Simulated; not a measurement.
MgF2

```
CELL_PARAMETERS angstrom
4.87480 0.00000 0.00000
0.00000 4.87475 0.00000
0.00000 0.00000 3.16018
ATOMIC_POSITIONS crystal
Mg 0.50000 0.50000 0.50000
Mg 0.00000 0.00000 0.00000
F 0.80673 0.19326 0.50000
F 0.19327 0.80674 0.50000
F 0.30673 0.30674 0.00000
F 0.69327 0.69326 0.00000
```

A structure from a database of computed crystals, not necessarily the ambient phase; changed on purpose from its base cell (volume × 1.10, shape and atoms relaxed); computed pressure about −7 GPa in this cell.

Method: DFT PBE, scalar-relativistic, plane waves, PAW.

In a PAW calculation such maps are meaningful between the atoms, not at the nuclei.

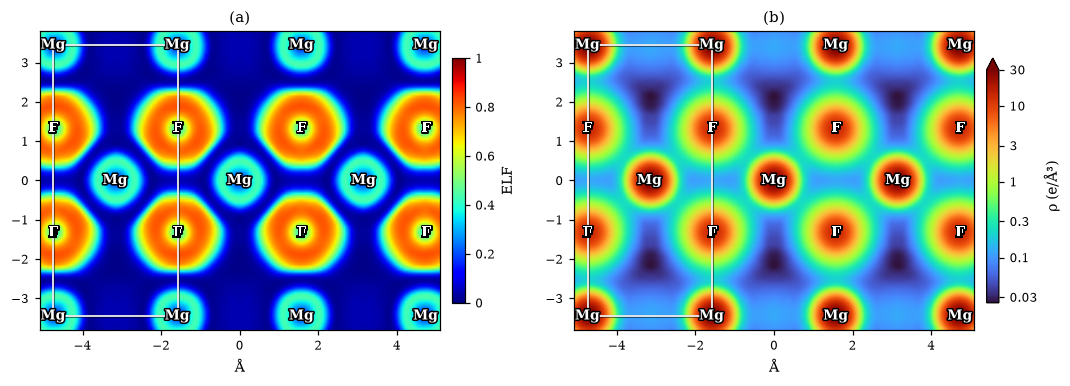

Figure 1. (a) electron localisation function; (b) valence electron density on the (110) plane of the conventional cell.

### Interpret the plot.

The plane passes through Mg and F nuclei.
Mg–F (2.07 Å): the density is about 0.29 e/Å³ at the midpoint; the ELF peaks at about 0.80 in the valence shell of F, 0.6 Å from its nucleus, and is about 0.20 at the midpoint: a closed-shell, largely ionic contact.
Mg–F (2.11 Å): the density is about 0.26 e/Å³ at the midpoint; the ELF peaks at about 0.85 in the valence shell of F, 0.6 Å from its nucleus, and is about 0.20 at the midpoint: a largely ionic contact.
Between the atoms the lowest density in this plane is 0.03 e/Å³.

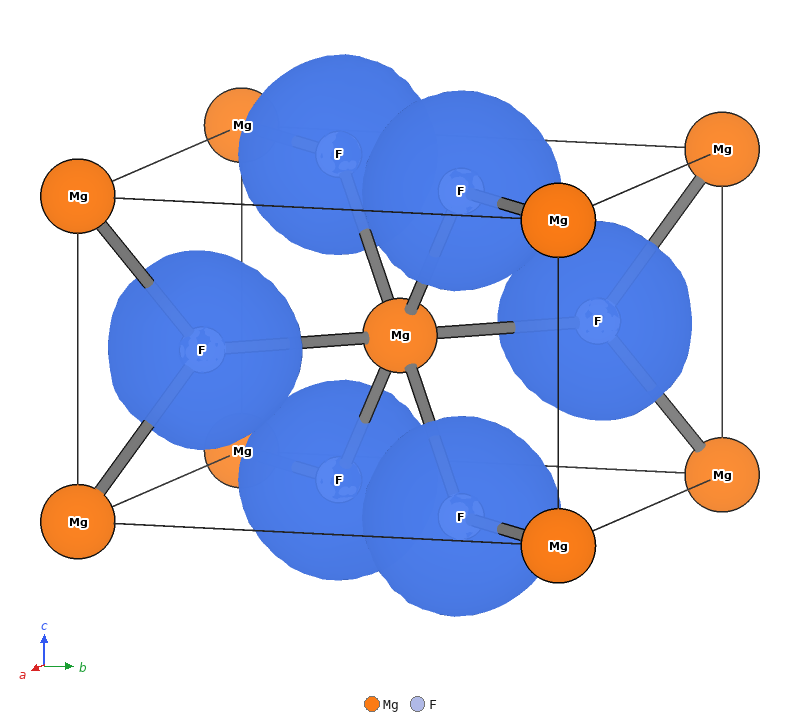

Figure 2. Isosurface of the ELF at 0.6 (blue), seen slightly off an axis. Core shells and regions of very low density are left out. Sticks mark near contacts.

### Describe the localisation domains.

At this value the surface marks out four regions wrapped around F (the valence shell of each), counted in one cell of 6 atoms. Regions shared between cells count once.

### Metal or insulator at this level of theory?

It is gapped, with a Kohn–Sham gap of 6.3 eV on the k-point mesh, an upper bound to the gap of this method.

Time and hardware: the PBE fixed-volume relaxation behind this (6 atoms in its input) needed 17 s on 2 threads (processor not recorded). The command was `dft run input.yaml --threads 2 --pin off --max-ram 5120MiB --backend cpu --events-out ev --progress --plain --runs-dir out`. The program was a development build.
